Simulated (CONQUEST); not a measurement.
**Geometry relaxation, with input and output: P (part 2 of 2)**

P (P-1, 12 atoms in the cell); Kohn-Sham DFT of a periodic cell, PBEsol, PseudoDojo NC PBEsol, spin-polarised (CONQUEST 1.3); 5×3×2 k-mesh, fermi-dirac of 0.05 eV, collinear spins. The structure derives from a Materials Project entry. It belongs to a series of runs on one base structure; here: atoms moved at random by about 0.1 A.

Geometry of the input (Å; fractional positions):
```
3.4515  0.0000  0.0000
0.0000  5.9781  0.0000
0.0000  0.0000  9.3890
P  0.0172  0.0021  0.2304
P  0.0172  0.3354  0.8971
P  0.0172  0.6687  0.5637
P  0.5172  0.1687  0.5637
P  0.5172  0.5021  0.2304
P  0.5172  0.8354  0.8971
P  0.0012  0.3250  0.4390
P  0.0012  0.6583  0.1057
P  0.0012  0.9917  0.7723
P  0.5012  0.1583  0.1057
P  0.5012  0.4917  0.7723
P  0.5012  0.8250  0.4390
```

**Log, continued**
```
      Simulation cell dimensions:     6.5223 a0 x    11.2969 a0 x    17.7427 a0

      Atomic coordinates (a0)
         Atom         X         Y         Z  Species
            1    0.0652    0.0052    4.2961        1
            2    0.0652    3.7707   16.1243        2
            3    0.0651    7.5366   10.2101        1
            4    3.3263    1.8885   10.2103        2
            5    3.3264    5.6541    4.2962        1
            6    3.3263    9.4198   16.1244        2
            7    0.0697    3.6852    7.5715        1
            8    0.0695    7.4510    1.6574        2
            9    0.0696   11.2165   13.4856        1
           10    3.3308    1.8019    1.6573        2
           11    3.3307    5.5676   13.4854        1
           12    3.3309    9.3331    7.5714        2
    sqnm: search direction has magnitude          0.00362878

    GeomOpt - Iter:   13 MaxF:   0.00028099 Ha/a0 E:     -82.44114168 Ha dE:    -0.00038738 Ha

    Force Residual:              0.00025516 Ha/a0
    Maximum force:               0.00028099 Ha/a0
    Force tolerance:             0.00050000 Ha/a0
    Energy change:              -0.00038738 Ha

    GeomOpt converged in   13 iterations
    sqnm: maximum force below threshold:      0.00028 Ha/a0

    BIBLIOGRAPHY: Please consider citing the following references in the conquest.bib file

    CONQUEST:         Bowler2002pt, Miyazaki2004, Nakata2020
    Basis:            Bowler2019
    DM:               Bowler:2006xr
    Pseudopotentials: Hamann2013, Bowler2019
    XC references from LibXC:
```

**File coords.dat**
```
    6.5222959056     0.0000000000     0.0000000000
    0.0000000000    11.2969478897     0.0000000000
    0.0000000000     0.0000000000    17.7427142412
12
  0.1122519737   0.0235108351   4.0879450122 1 T T T
  0.1122519737   3.7891601280  15.9164211789 2 T T T
  0.1122519737   7.5548094208  10.0021831044 1 T T T
  3.3733999265   1.9063354759  10.0021831044 2 T T T
  3.3733999265   5.6719847800   4.0879450122 1 T T T
  3.3733999265   9.4376340728  15.9164211789 2 T T T
  0.0079898125   3.6714478175   7.7887735768 1 T T T
  0.0079898125   7.4370971103   1.8745355023 2 T T T
  0.0079898125  11.2027464032  13.7030116690 1 T T T
  3.2691377653   1.7886231655   1.8745355023 2 T T T
  3.2691377653   5.5542724583  13.7030116690 1 T T T
  3.2691377653   9.3199217624   7.7887735768 2 T T T
```

**File coord_next.dat**
```
      6.52229590560000005      0.00000000000000000      0.00000000000000000
      0.00000000000000000     11.29694788970000019      0.00000000000000000
      0.00000000000000000      0.00000000000000000     17.74271424120000162
      12
      0.06515565453139290      0.00521225469785591      4.29613922022851735     1  T  T  T
      0.06517553059493823      3.77074529962744309     16.12427394956301541     2  T  T  T
      0.06509531041493369      7.53657342274984909     10.21012528872100056     1  T  T  T
      3.32631177592516014      1.88849819133755470     10.21034432634965050     2  T  T  T
      3.32640306223128812      5.65409955583375812      4.29624871199684844     1  T  T  T
      3.32629796106243436      9.41976858833330688     16.12437780653034380     2  T  T  T
      0.06967880518497459      3.68517996623647504      7.57147426806964141     1  T  T  T
      0.06951009676787731      7.45097872678288908      1.65741628271265551     2  T  T  T
      0.06964084799451679     11.21652367054142729     13.48556177807708067     1  T  T  T
      3.33080781238233659      1.80189187042202659      1.65733966451078052     2  T  T  T
      3.33073507877731112      5.56761004560716710     13.48537485350808218     1  T  T  T
      3.33087582148126993      9.33313708173873202      7.57136040445615599     2  T  T  T
```

**Trajectory as extended XYZ (Å, eV, eV/Å), 8 of the 14 frames kept, from step=0 to step=13**
```
12
Lattice="3.4515 0.0000 0.0000 0.0000 5.9781 0.0000 0.0000 0.0000 9.3890" Properties=species:S:1:pos:R:3:forces:R:3 step=0 energy=-2242.20338
P     0.0594    0.0124    2.1632   -0.6264  -0.4278   2.1054
P     0.0594    2.0051    8.4226   -0.6264  -0.4277   2.1054
P     0.0594    3.9978    5.2929   -0.6264  -0.4278   2.1053
P     1.7851    1.0088    5.2929   -0.6264  -0.4280   2.1052
P     1.7851    3.0015    2.1632   -0.6265  -0.4279   2.1053
P     1.7851    4.9942    8.4226   -0.6264  -0.4279   2.1053
P     0.0042    1.9428    4.1216    0.6237   0.4304  -2.1059
P     0.0042    3.9355    0.9920    0.6237   0.4304  -2.1060
P     0.0042    5.9282    7.2513    0.6237   0.4304  -2.1060
P     1.7300    0.9465    0.9920    0.6237   0.4305  -2.1059
P     1.7300    2.9392    7.2513    0.6237   0.4305  -2.1059
P     1.7300    4.9319    4.1216    0.6237   0.4306  -2.1059
12
Lattice="3.4514 0.0000 0.0000 0.0000 5.9781 0.0000 0.0000 0.0000 9.3890" Properties=species:S:1:pos:R:3:forces:R:3 step=2 energy=-2242.93771
P     0.0496    0.0053    2.1972   -0.3018  -0.2637   1.0863
P     0.0496    1.9979    8.4565   -0.3017  -0.2637   1.0866
P     0.0496    3.9906    5.3268   -0.3017  -0.2637   1.0865
P     1.7753    1.0016    5.3268   -0.3017  -0.2637   1.0865
P     1.7753    2.9943    2.1972   -0.3017  -0.2637   1.0863
P     1.7753    4.9870    8.4565   -0.3018  -0.2637   1.0866
P     0.0140    1.9501    4.0877    0.3041   0.2638  -1.0843
P     0.0140    3.9428    0.9580    0.3041   0.2639  -1.0844
P     0.0140    5.9355    7.2174    0.3041   0.2639  -1.0842
P     1.7398    0.9537    0.9580    0.3041   0.2639  -1.0847
P     1.7398    2.9464    7.2174    0.3041   0.2640  -1.0844
P     1.7398    4.9391    4.0877    0.3041   0.2638  -1.0843
12
Lattice="3.4514 0.0000 0.0000 0.0000 5.9781 0.0000 0.0000 0.0000 9.3890" Properties=species:S:1:pos:R:3:forces:R:3 step=4 energy=-2243.26774
P     0.0511    5.9572    2.2409   -0.1200   0.0510   0.2479
P     0.0511    1.9718    8.5002   -0.1202   0.0515   0.2477
P     0.0511    3.9646    5.3706   -0.1199   0.0508   0.2470
P     1.7768    0.9756    5.3706   -0.1198   0.0491   0.2464
P     1.7768    2.9682    2.2409   -0.1201   0.0498   0.2469
P     1.7768    4.9610    8.5002   -0.1199   0.0495   0.2472
P     0.0149    1.9756    4.0430    0.1220  -0.0507  -0.2506
P     0.0149    3.9683    0.9133    0.1223  -0.0512  -0.2511
P     0.0149    5.9610    7.1727    0.1220  -0.0508  -0.2512
P     1.7406    0.9792    0.9133    0.1221  -0.0494  -0.2506
P     1.7406    2.9719    7.1726    0.1222  -0.0499  -0.2503
P     1.7406    4.9646    4.0430    0.1220  -0.0491  -0.2499
12
Lattice="3.4514 0.0000 0.0000 0.0000 5.9781 0.0000 0.0000 0.0000 9.3890" Properties=species:S:1:pos:R:3:forces:R:3 step=6 energy=-2243.28912
P     0.0430    5.9646    2.2476   -0.0769  -0.0270   0.1745
P     0.0430    1.9792    8.5070   -0.0769  -0.0271   0.1747
P     0.0430    3.9719    5.3773   -0.0769  -0.0270   0.1748
P     1.7688    0.9828    5.3773   -0.0769  -0.0270   0.1747
P     1.7688    2.9755    2.2476   -0.0769  -0.0270   0.1745
P     1.7688    4.9682    8.5070   -0.0769  -0.0269   0.1746
P     0.0224    1.9684    4.0364    0.0789   0.0255  -0.1777
P     0.0224    3.9611    0.9067    0.0789   0.0256  -0.1776
P     0.0224    5.9538    7.1661    0.0789   0.0255  -0.1774
P     1.7481    0.9721    0.9067    0.0789   0.0255  -0.1776
P     1.7481    2.9648    7.1661    0.0789   0.0255  -0.1774
P     1.7481    4.9575    4.0364    0.0789   0.0256  -0.1777
12
Lattice="3.4514 0.0000 0.0000 0.0000 5.9781 0.0000 0.0000 0.0000 9.3890" Properties=species:S:1:pos:R:3:forces:R:3 step=7 energy=-2243.28998
P     0.0419    5.9658    2.2480   -0.0695  -0.0350   0.1743
P     0.0419    1.9804    8.5074   -0.0695  -0.0352   0.1743
P     0.0420    3.9731    5.3777   -0.0696  -0.0349   0.1746
P     1.7677    0.9840    5.3777   -0.0695  -0.0345   0.1749
P     1.7677    2.9767    2.2480   -0.0694  -0.0345   0.1746
P     1.7677    4.9694    8.5074   -0.0695  -0.0344   0.1745
P     0.0235    1.9672    4.0359    0.0717   0.0342  -0.1781
P     0.0235    3.9599    0.9063    0.0717   0.0345  -0.1778
P     0.0235    5.9526    7.1656    0.0717   0.0343  -0.1779
P     1.7492    0.9709    0.9063    0.0716   0.0338  -0.1779
P     1.7492    2.9636    7.1656    0.0716   0.0339  -0.1781
P     1.7492    4.9563    4.0360    0.0717   0.0338  -0.1784
12
Lattice="3.4514 0.0000 0.0000 0.0000 5.9781 0.0000 0.0000 0.0000 9.3890" Properties=species:S:1:pos:R:3:forces:R:3 step=9 energy=-2243.31721
P     0.0360    5.9628    2.2593    0.0012   0.0500   0.0396
P     0.0360    1.9775    8.5188    0.0019   0.0491   0.0400
P     0.0361    3.9702    5.3891    0.0008   0.0500   0.0393
P     1.7618    0.9808    5.3890    0.0008   0.0545   0.0407
P     1.7617    2.9736    2.2592    0.0015   0.0528   0.0411
P     1.7618    4.9663    8.5187    0.0011   0.0529   0.0408
P     0.0361    1.9678    4.0196    0.0021  -0.0505  -0.0385
P     0.0362    3.9605    0.8899    0.0014  -0.0502  -0.0390
P     0.0361    5.9532    7.1494    0.0019  -0.0506  -0.0386
P     1.7619    0.9716    0.8900    0.0018  -0.0536  -0.0400
P     1.7619    2.9643    7.1495    0.0013  -0.0534  -0.0406
P     1.7618    4.9571    4.0197    0.0024  -0.0550  -0.0401
12
Lattice="3.4514 0.0000 0.0000 0.0000 5.9781 0.0000 0.0000 0.0000 9.3890" Properties=species:S:1:pos:R:3:forces:R:3 step=11 energy=-2243.32417
P     0.0338    5.9668    2.2629    0.0230   0.0456   0.0312
P     0.0338    1.9815    8.5224    0.0232   0.0449   0.0298
P     0.0339    3.9741    5.3926    0.0226   0.0458   0.0305
P     1.7596    0.9849    5.3926    0.0229   0.0482   0.0316
P     1.7596    2.9777    2.2628    0.0234   0.0474   0.0324
P     1.7596    4.9704    8.5223    0.0229   0.0476   0.0306
P     0.0386    1.9637    4.0158   -0.0202  -0.0461  -0.0291
P     0.0387    3.9564    0.8861   -0.0209  -0.0454  -0.0282
P     0.0386    5.9491    7.1456   -0.0204  -0.0460  -0.0296
P     1.7643    0.9674    0.8862   -0.0202  -0.0481  -0.0288
P     1.7644    2.9601    7.1456   -0.0206  -0.0478  -0.0309
P     1.7643    4.9529    4.0159   -0.0200  -0.0487  -0.0298
12
Lattice="3.4514 0.0000 0.0000 0.0000 5.9781 0.0000 0.0000 0.0000 9.3890" Properties=species:S:1:pos:R:3:forces:R:3 step=13 energy=-2243.33775
P     0.0345    0.0028    2.2734    0.0138   0.0080   0.0027
P     0.0345    1.9954    8.5326    0.0134   0.0086   0.0025
P     0.0344    3.9882    5.4030    0.0144   0.0078   0.0026
P     1.7602    0.9993    5.4031    0.0137   0.0041   0.0015
P     1.7603    2.9920    2.2735    0.0124   0.0052   0.0012
P     1.7602    4.9847    8.5327    0.0137   0.0048   0.0023
P     0.0369    1.9501    4.0067   -0.0072  -0.0092  -0.0014
P     0.0368    3.9429    0.8771   -0.0056  -0.0095  -0.0025
P     0.0369    5.9355    7.1363   -0.0073  -0.0090  -0.0016
P     1.7626    0.9535    0.8770   -0.0074  -0.0054  -0.0019
P     1.7625    2.9463    7.1362   -0.0068  -0.0064   0.0010
P     1.7626    4.9389    4.0066   -0.0080  -0.0043  -0.0013
```

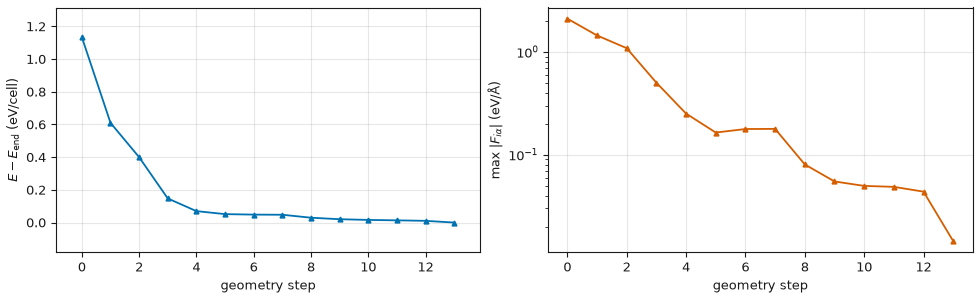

**Figure 1.** Progress of the relaxation, step by step (steps are counted from 0).

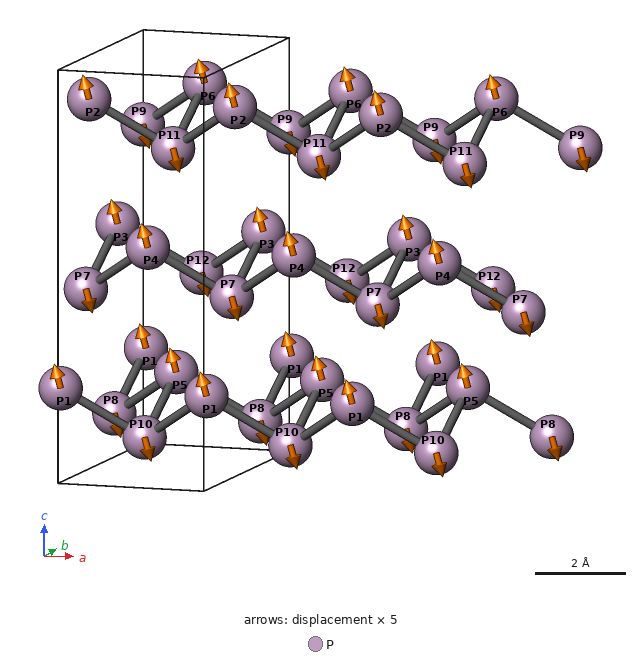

**Figure 2.** The starting structure with the displacements as orange arrows, magnified 5 times (ball-and-stick view of the cell of the calculation, repeated 3 × 1 × 1, seen slightly off an axis). After 13 geometry steps the energy has fallen by 1.134 eV per cell of the calculation. The largest force component goes from 2.1 to 0.014 eV/Å. The largest moves, 0.12 Å, are those of 12 atoms (P1, P2, P3, P4 and others). The cell stays as it was. Distances before and after: P1–P10 2.244 → 2.417 Å, P1–P8 2.366 → 2.470 Å. Among the angles that change: P9–P2–P11 96.9° → 89.8°, P11–P2–P11 98.0° → 91.2°, P9–P2–P11 94.7° → 89.9°. The space group (tolerance 0.01 Å) goes from P-1 (No. 2) to C2/m (No. 12). (Atoms are counted from 1 in the order of the input.)

**Key numbers**

- outcome: converged
- space group (tolerance 0.01 Å): P-1 (2) → C2/m (12)
- electrons treated: 60
- free energy: −2243.3618 eV
- Fermi energy: −3.702 eV
- gap on the k-point mesh: none (metallic)
- net moment of the cell: 0.00 μB
- pressure: 19.33 GPa
- final volume: 193.72 Å³
- largest force (length of the vector) at the end: 0.017 eV/Å
- final cell: a = 3.451 Å, b = 5.978 Å, c = 9.389 Å, α = 90.00°, β = 90.00°, γ = 90.00°
- hardware: 1 thread of Intel Xeon (Sapphire Rapids), 16 GiB of memory available, shared host

**Notes**

Points of doubt noted for this run: small atomic basis. The cell is under a pressure of 19.3 GPa at this level, so it is not at its volume of zero pressure.
